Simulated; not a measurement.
MnF₂: single-point calculation (part 1 of 2)

MnF₂ (6 atoms in the cell), computed with DFT PBEsol+U, scalar-relativistic, plane waves, PAW, Ueff = 4 eV on Mn atom 1 d; Ueff = 4 eV on Mn atom 2 d, spin-polarised.

The structure derives from an entry of the Crystallography Open Database. It belongs to a series of runs on one base structure; here: random orbitals: harmonics, high filling. Figures and captions count atoms from 1; the log counts them from 0 in places.

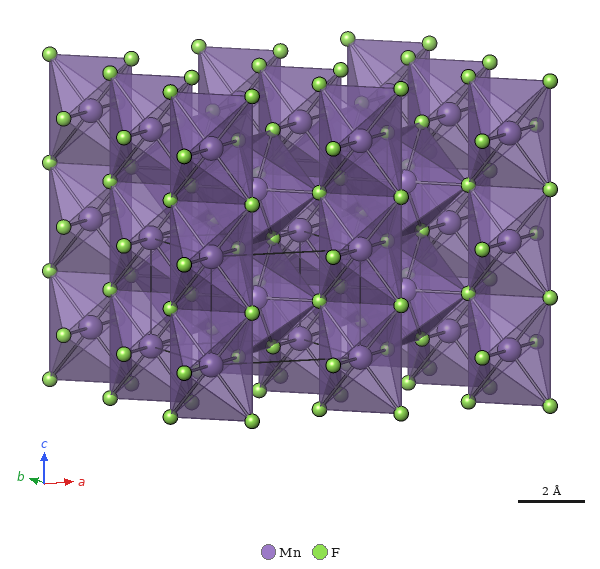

*The input geometry (polyhedral view of the cell of the calculation, repeated 2 × 2 × 2, seen slightly off an axis; polyhedra are completed across the faces of the cell).*

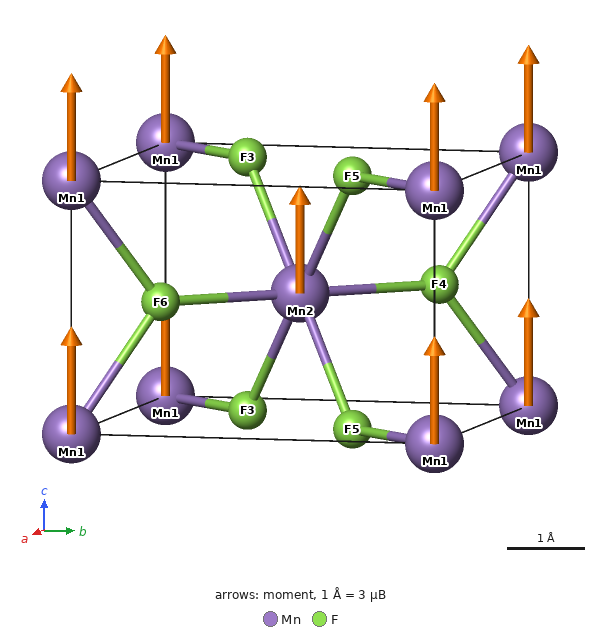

*Magnetic moments of the sites as orange arrows (ball-and-stick view of the cell of the calculation, seen slightly off an axis; atoms are numbered from 1 in the order of the input); small moments hardly show. The run is collinear, so the axis drawn is arbitrary.*

Site moments: Mn1, Mn2 (4.23 μB); all 4 F atoms (0.07 μB). They are counted near the atoms and needn't add up to the moment of the cell.

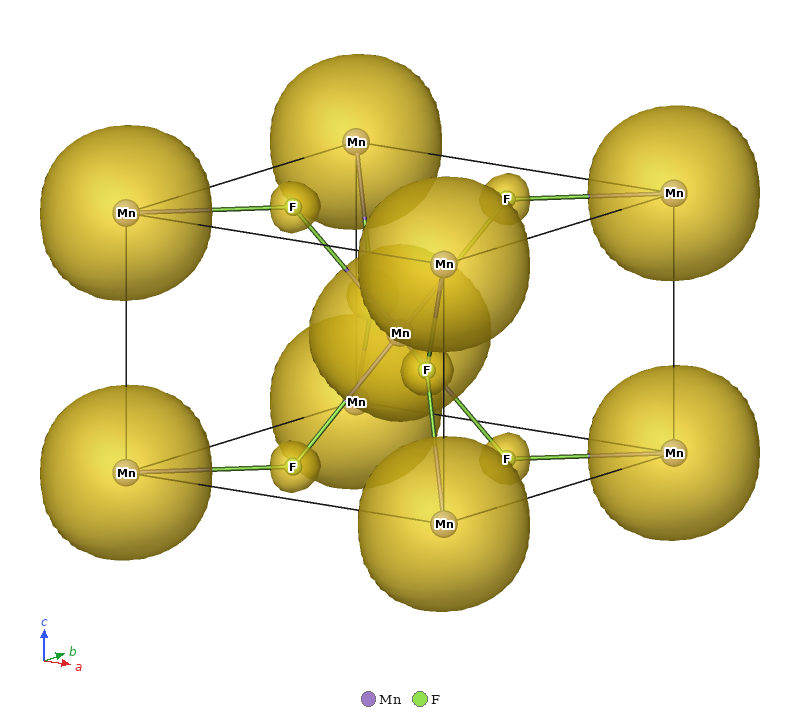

*Isosurface of the spin density (up minus down) at +0.1 e/Å³ (yellow), seen at an oblique angle. Sticks mark near contacts. The outline is the cell set on symmetry axes.*

The cell of the calculation (6 atoms) carries 10.0 μB net. The plotted fields are those of the smooth pseudo-waves, so they aren't physical inside the PAW spheres.

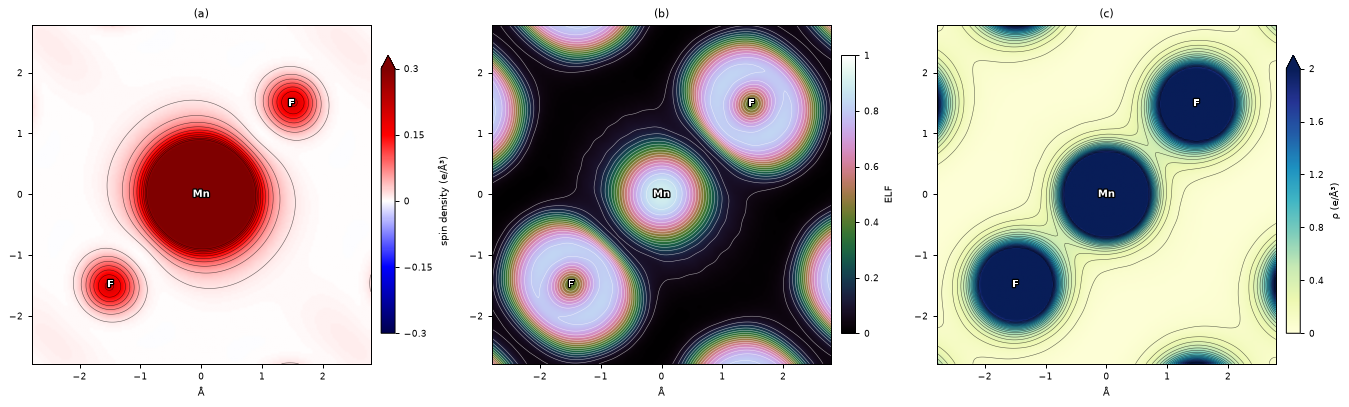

*(a) magnetisation density (up minus down); (b) electron localisation function; (c) valence pseudo-density on the (001) plane of the conventional cell.*

Atoms in the plane: Mn and F. Mn–F (2.10 Å): ρ at the midpoint is about 0.41 e/Å³; the ELF peaks at about 0.80 in the valence shell of F, 0.6 Å from its nucleus, and drops to about 0.10 between the two atoms. Away from the nuclei the density in this plane falls to 0.02 e/Å³ at its lowest. The strong features right at Mn lie inside the PAW spheres (semicore, d or f shells) and say nothing about bonding. The cell of the calculation (6 atoms) carries 10.0 μB net.

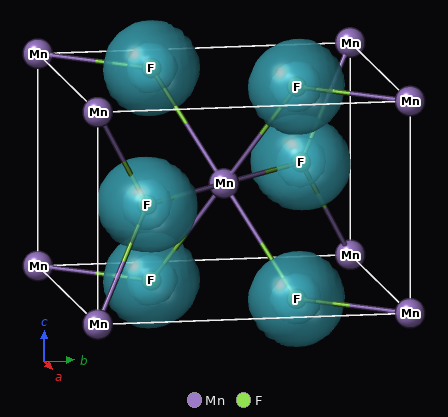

*Isosurface of the electron localisation function at 0.75 (cyan), seen slightly off an axis. Core shells and regions of very low density are left out. Sticks mark near contacts. The outline is the cell set on symmetry axes.*

Along the contacts the grid gives the following. Mn–F (2.10 Å): the ELF peaks at about 0.80 in the valence shell of F, 0.6 Å from its nucleus, and drops to about 0.10 between the two atoms.

The input that produced these results follows, with the program's output.

Input
```yaml
crystal:
  lattice:
    - [4.87339966, 0.0, 0.0]
    - [0.0, 4.87339966, 0.0]
    - [0.0, 0.0, 3.30989977]
  atoms:
    - { symbol: Mn, position: [0.0, 0.0, 0.0], spin: 5.0 }
    - { symbol: Mn, position: [0.5, 0.5, 0.5], spin: 5.0 }
    - { symbol: F, position: [0.305, 0.305, 0.0] }
    - { symbol: F, position: [0.195, 0.805, 0.5] }
    - { symbol: F, position: [0.695, 0.695, 0.0] }
    - { symbol: F, position: [0.805, 0.195, 0.5] }
basis:
  ecutwfc: 420
  ecutrho_ratio: 4
kpoints:
  mp_grid: { grid: [4, 4, 6] }
hamiltonian:
  xc: pbesol
  hubbard:
    sites:
      - { site: 0, l: d, u_eff: 4.0, starting_ns: [{ spin: up, occupation_matrix: s0up }, { spin: down, occupation_matrix: s0down }] }
      - { site: 1, l: d, u_eff: 4.0, starting_ns: [{ spin: up, occupation_matrix: s1up }, { spin: down, occupation_matrix: s1down }] }
    occupation_matrices:
      s0up:
        matrix:
          - [0.97, 0.0, 0.0, 0.0, 0.0]
          - [0.0, 0.97, 0.0, 0.0, 0.0]
          - [0.0, 0.0, 0.97, 0.0, 0.0]
          - [0.0, 0.0, 0.0, 0.97, 0.0]
          - [0.0, 0.0, 0.0, 0.0, 0.97]
      s0down:
        matrix:
          - [0.02, 0.0, 0.0, 0.0, 0.0]
          - [0.0, 0.02, 0.0, 0.0, 0.0]
          - [0.0, 0.0, 0.02, 0.0, 0.0]
          - [0.0, 0.0, 0.0, 0.02, 0.0]
          - [0.0, 0.0, 0.0, 0.0, 0.02]
      s1up:
        matrix:
          - [0.97, 0.0, 0.0, 0.0, 0.0]
          - [0.0, 0.97, 0.0, 0.0, 0.0]
          - [0.0, 0.0, 0.97, 0.0, 0.0]
          - [0.0, 0.0, 0.0, 0.97, 0.0]
          - [0.0, 0.0, 0.0, 0.0, 0.97]
      s1down:
        matrix:
          - [0.02, 0.0, 0.0, 0.0, 0.0]
          - [0.0, 0.02, 0.0, 0.0, 0.0]
          - [0.0, 0.0, 0.02, 0.0, 0.0]
          - [0.0, 0.0, 0.0, 0.02, 0.0]
          - [0.0, 0.0, 0.0, 0.0, 0.02]
    ns_hold: { iters: 12 }
scf:
  occupations: { method: gaussian, width: 0.05 }
  lower_state_search: "off"
  max_iter: 150
output:
  forces: true
  stress: true
  eigenvalues: true
  populations: true
  hubbard: { sites: [{ site: 0, l: d }, { site: 1, l: d }] }
  write_density: true
  write_potential: true
  elf: true
  volumetric_format: npy
magnetization:
  spin_polarized: true
```

Launch command:
```bash
dft run input.yaml --threads 4 --pin off --max-ram 6144MiB --backend cpu --events-out ev --progress --plain --runs-dir out
```

Log
```
Mn: projections on atomic orbitals take those of the free atom [Ne] 3s2 3p6 3d5 4s2, of charge +0.00 (hamiltonian.pseudopotentials.projection_atoms); the dataset's partial waves leave at most 9.0e-7 of an orbital's norm unspanned inside its sphere
F: projections on atomic orbitals take those of the free atom [He] 2s2 2p5, of charge +0.00 (hamiltonian.pseudopotentials.projection_atoms); the dataset's partial waves leave at most 1.6e-8 of an orbital's norm unspanned inside its sphere
Engine: dft, x86_64-unknown-linux-gnu
Pseudopotentials: kind: paw
Pseudopotential: Mn, paw, valence charge 15, recommended cutoff 420 eV (normal), Mn.paw
Pseudopotential: F, paw, valence charge 7, recommended cutoff 420 eV (normal), F.paw
Functional definition: PBEsol
  exchange = pbesol_x
  correlation = pbesol_c
Crystal: 6 atoms, lattice volume = 78.610 Å³
Basis set: ecut = 420 eV, 1519 PW (Γ), exchange–correlation on 72×72×48 points (8 copies of the dense FFT grid, shifted against one another)
Bands: 41, of which v1, the nominal top of the filled ones, is band 29 counted from 1 (28 counted from 0)
Symmetry: 16 space group operations
Space group: P42/mnm (ITA 136), of the structure as read, at distance tolerance 4.3e-5 Å
Magnetic group: BNS 136.495 (UNI 1155), of the structure as read, at distance tolerance 4.3e-5 Å
k-points: 24 of 96
Non-local potential: Mn, projectors of the file, l = 0: 3, l = 1: 2, l = 2: 3, l = 3: 1
Non-local potential: F, projectors of the file, l = 0: 2, l = 1: 2, l = 2: 1
PAW form: soft (Blöchl's): semilocal exchange-correlation on the pseudo side does not see the compensation charge
PAW frozen core: Mn, regenerated for the run's functional, and the local potential with it (the file was generated under x = pbe(κ = 0.804, μ = 0.2195149727645171), c = pbe(β = 0.06672455060314922))
PAW frozen core: F, regenerated for the run's functional, and the local potential with it (the file was generated under x = pbe(κ = 0.804, μ = 0.2195149727645171), c = pbe(β = 0.06672455060314922))
PAW one-centre angular grid: Mn, 590 points (default); XC on 64 Gauss nodes
PAW one-centre angular grid: F, 110 points (default); XC on 64 Gauss nodes
Initial density: superposition of atomic densities (chi_scale 0.1, normalization cell, long waves kept (reshape's long-wave potential 0.01 eV rms))
Starting moments: Σ|m| = 10 μB on 2 of 6 sites
Initial wavefunctions: pseudopotential atomic-orbital guess
Functional: x = pbesol(κ = 0.804, μ = 0.12345679012345678), c = pbesol(β = 0.046)
```

Cost: the run behind this (6 atoms in its input) took 4.2 s of wall time on 4 threads of Intel Xeon Platinum 8488C (Sapphire Rapids), with a peak memory of 0.55 GiB. The host was shared with other jobs. The program was a development build.
